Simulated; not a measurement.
System: GdCd.

Input

```
crystal:
  lattice:
    - [3.75958674, 3.75958674, 0.0]
    - [3.75958674, 0.0, 3.75958674]
    - [3.75958674, 0.0, -3.75958674]
  atoms:
    - { symbol: Gd, position: [0.5, 0.25, 0.75] }
    - { symbol: Gd, position: [0.5, 0.75, 0.25] }
    - { symbol: Cd, position: [0.0, 0.0, 0.0] }
    - { symbol: Cd, position: [0.0, 0.5, 0.5] }
kpoints:
  mp_grid: { grid: [7, 7, 7] }
scf:
  occupations: { method: fermi_dirac, width: 0.05 }
hamiltonian:
  xc: pbesol
  pseudopotentials: { kind: paw }
output:
  forces: true
  stress: true
  eigenvalues: true
  write_density: true
  write_potential: true
  elf: true
  volumetric_format: npy
```

Launched as:

```sh
dft run input.yaml --threads 2 --pin off --max-ram 6144MiB --backend cpu --events-out ev --progress --plain --runs-dir out
```

Space group Pm-3m; a structure from a database of computed crystals, not necessarily the ambient phase; computed without spin polarisation.

Computed with DFT, PBEsol, PAW with the program's default frozen-core files, scalar-relativistic.

> What can the converged valence pseudo-density and electron localisation function tell about the bonding?

Gd–Cd (3.26 Å): ρ at the midpoint is about 0.14 e/Å³; the ELF is about 0.15 at the midpoint (no localised pair shows between them).

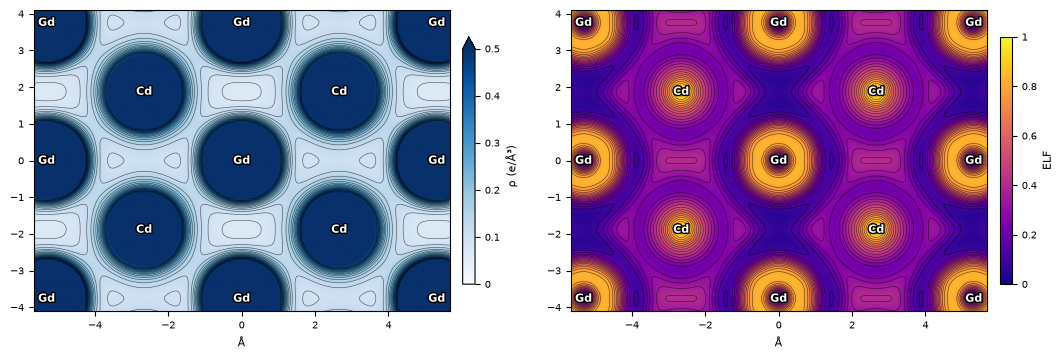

Computed valence pseudo-density and electron localisation function on the (011) plane of the calculation cell, in this order. 

The density is the valence pseudo-density of a PAW calculation; it isn't the true density close to the nuclei.

Time and hardware: the run behind this (4 atoms in its input) took 3.3 s of wall time on 2 threads of Intel Xeon 6975P-C (Granite Rapids), with a peak memory of 0.47 GiB. The host was shared, and the program was a development build.
